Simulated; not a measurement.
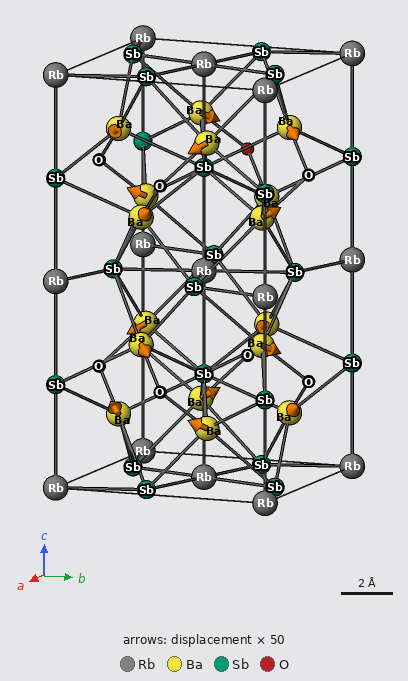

A relaxation of solid RbBa₄Sb₃O (built on the database structure type). The starting structure is drawn; orange arrows show the displacements (the part carried along by the change of the cell is left out), magnified 50 times.

Style: ball-and-stick. Shown: the conventional cell (2 times the calculation's cell), slightly off an axis. Lengths and directions refer to the drawn axes.

All numbers below come from an electronic-structure code, DFT, PBE, plane waves, PAW.

The input:
```yaml
crystal:
  lattice:
    - [-4.534571, 4.534571, 8.385699]
    - [4.534571, -4.534571, 8.385699]
    - [4.534571, 4.534571, -8.385699]
  atoms:
    - { symbol: Rb, position: [0.5, 0.5, 0.0] }
    - { symbol: Rb, position: [0.0, 0.0, 0.0] }
    - { symbol: Ba, position: [0.188763, 0.002469, 0.5] }
    - { symbol: Ba, position: [0.502469, 0.688763, 0.5] }
    - { symbol: Ba, position: [0.497531, 0.311237, 0.5] }
    - { symbol: Ba, position: [0.002469, 0.502469, 0.813706] }
    - { symbol: Ba, position: [0.811237, 0.997531, 0.5] }
    - { symbol: Ba, position: [0.688763, 0.188763, 0.186294] }
    - { symbol: Ba, position: [0.997531, 0.497531, 0.186294] }
    - { symbol: Ba, position: [0.311237, 0.811237, 0.813706] }
    - { symbol: Sb, position: [0.113614, 0.386386, 0.5] }
    - { symbol: Sb, position: [0.613614, 0.113614, 0.727228] }
    - { symbol: Sb, position: [0.886386, 0.613614, 0.5] }
    - { symbol: Sb, position: [0.386386, 0.886386, 0.272772] }
    - { symbol: Sb, position: [0.75, 0.75, 0.0] }
    - { symbol: Sb, position: [0.25, 0.25, 0.0] }
    - { symbol: O, position: [0.75, 0.25, 0.5] }
    - { symbol: O, position: [0.25, 0.75, 0.5] }
kpoints:
  mp_grid: { grid: [4, 4, 4] }
hamiltonian:
  xc: pbe
scf:
  occupations: { method: fermi_dirac, width: 0.02 }
relax:
  f_tol: 0.005
  cell: {}
```

**What did the optimiser do to the structure, and how much energy did it gain?**

After 3 accepted moves (5 points after the start) the energy has fallen by 1.3 meV per atom. The largest force component goes from 0.11 to 0.0034 eV/Å. Pressure: −0.46 GPa at the start and 0.00 GPa at the end. The line search rejected the trial step at point 1 of the run, counted from 0. The SCF was repeated once at an unchanged geometry on a basis and grid sized afresh for the cell, which shifted the energy by 0.1 meV per atom at most. The largest moves relative to the cell, 0.019 Å, are those of 8 atoms (Ba3, Ba4, Ba5, Ba6 and others). Ba8 goes along [3 3 −1]. By element the largest moves are Ba 0.019 Å, Sb 0.001 Å. O and Rb stay in place. Cell: a = b 9.069 → 9.055 Å (−0.2 %), c 16.771 → 16.664 Å (−0.6 %). Volume −1.0 %. Among the contacts that change: Ba10–O18 2.573 → 2.546 Å, Rb1–Sb15 4.193 → 4.166 Å, Ba10–Sb11 3.588 → 3.569 Å, Ba10–Sb15 3.779 → 3.772 Å. The space group stays I4/mcm (No. 140).

Cost: the PBE relaxation behind this (18 atoms in its input) took 12 s of wall time on one NVIDIA H100 GPU, with 4 threads of AMD EPYC 7R13 (Zen 3). The host was shared, and the program was a development build.
